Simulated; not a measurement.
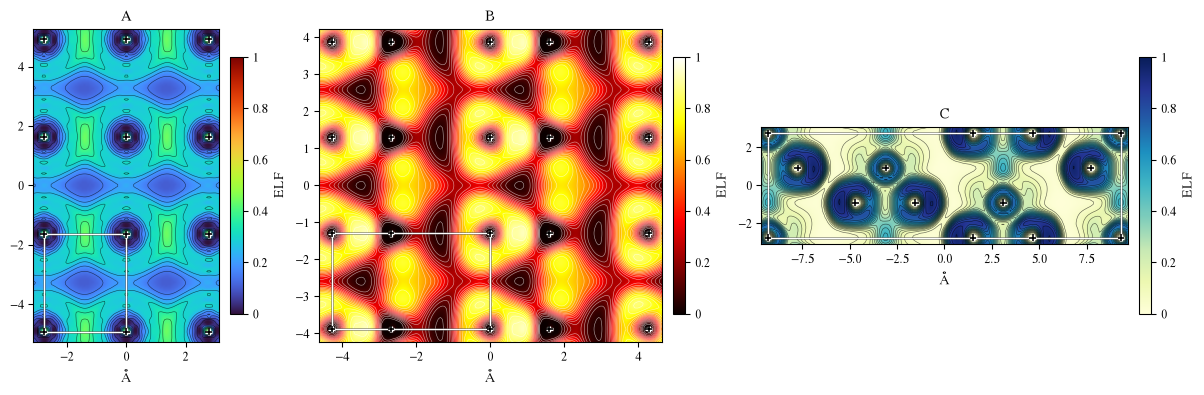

The ELF of 3 systems, each on a plane through atoms (crosses mark nuclei in the plane).

The calculation used an electronic-structure code, Kohn-Sham DFT of a periodic cell, LDA, built-in PAW.

System 1: WS2, the (110) plane of the conventional cell. Space group R3m; not relaxed (largest force 0.9 eV/Å); computed pressure about −7 GPa in this cell.

```
CELL_PARAMETERS angstrom
3.17891 0.00000 0.00000
-1.58946 2.75302 0.00000
0.00000 0.00000 18.61245
ATOMIC_POSITIONS crystal
W 0.00000 0.00000 0.00000
W 0.66667 0.33333 0.33333
W 0.33333 0.66667 0.66667
S 0.33333 0.66667 0.24767
S 0.00000 0.00000 0.58100
S 0.66667 0.33333 0.91433
S 0.66667 0.33333 0.08363
S 0.33333 0.66667 0.41697
S 0.00000 0.00000 0.75030
```

System 2: Ga, the (001) plane of the conventional cell. Space group P2₁/m; a cell that goes back to a database of computed crystals (as listed there, or changed since), not necessarily the ambient phase; computed pressure about −3 GPa in this cell.

System 3: BN, the (11̄0) plane of the conventional cell. Space group P6₃mc; a cell that goes back to a database of computed crystals (as listed there, or changed since), not necessarily the ambient phase; computed pressure about −27 GPa in this cell.

Match each panel to its system.

Panel A is system 2, Ga: the plane holds Ga. Ga–Ga (2.78 Å): the ELF is about 0.45 at the midpoint. Panel B is system 3, BN: the plane holds N and B. B–N (1.60 Å): the ELF peaks at about 0.95 between the atoms, as expected for a shared but strongly polarised pair. Panel C is system 1, WS2: the plane holds W and S. W–S (2.41 Å): the ELF peaks at about 0.85 in the valence shell of S, 0.8 Å from its nucleus, and is about 0.50 at the midpoint.

Run times: 3 timed runs behind this (LDA single point; inputs of 2 to 4 atoms) needed 1.6 to 12 s of wall time each, on 1 to 2 threads of AMD EPYC 9R45 (Zen 5) or Intel Xeon at 2.3 GHz. Launch command of the longest: `dft run input.yaml --threads 1 --pin off --max-ram 3584MiB --backend cpu --events-out ev --progress --plain --runs-dir out`. The hosts were shared, so the times are rough. The program was a development build.
